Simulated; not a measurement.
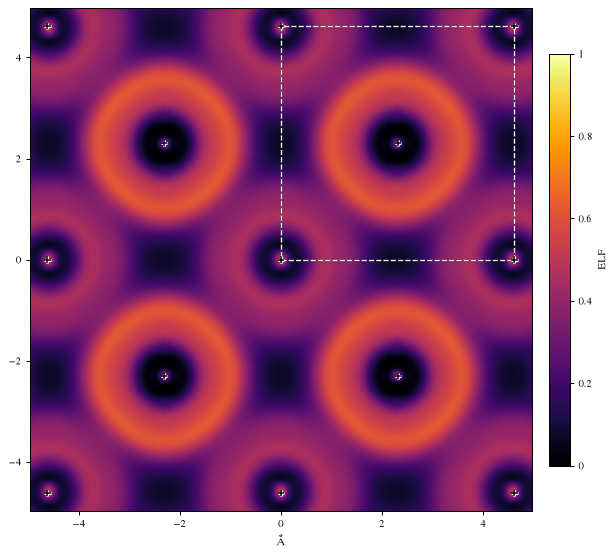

The ELF on a plane through atoms (crosses mark nuclei in the plane).

Method: DFT, LDA, PAW with the program's default frozen-core files, scalar-relativistic.

Candidates:
A. CuI, a = 7.62 Å, b = 7.57 Å, c = 4.31 Å, α = 90.00°, β = 90.00°, γ = 90.00°. Space group Cmcm; a structure from a database of computed crystals, not necessarily the ambient phase; changed on purpose from its base cell (equal xx and yy strain of +2 %, PAW files); not relaxed (largest force 0.7 eV/Å); computed pressure about −4 GPa in this cell; computed without spin polarisation.
B. BiTe, a = 4.62 Å, b = 4.62 Å, c = 6.47 Å, α = 90.00°, β = 90.00°, γ = 90.00°. Space group I4/mmm; changed on purpose from its base cell (equal xx and yy strain of +1 %, PAW files); computed pressure about −4 GPa in this cell; computed without spin polarisation.

### Which system is this?

Candidate B: BiTe on the (001) plane of the conventional cell, which holds Bi and Te.

Of two timed runs behind this (inputs of 2 to 4 atoms), the shorter needed 8.8 s of wall time and the longer 21 s, on one thread of Arm Neoverse V1 or Intel Xeon Platinum 8488C (Sapphire Rapids). The hosts were shared with other jobs. The program was a development build.
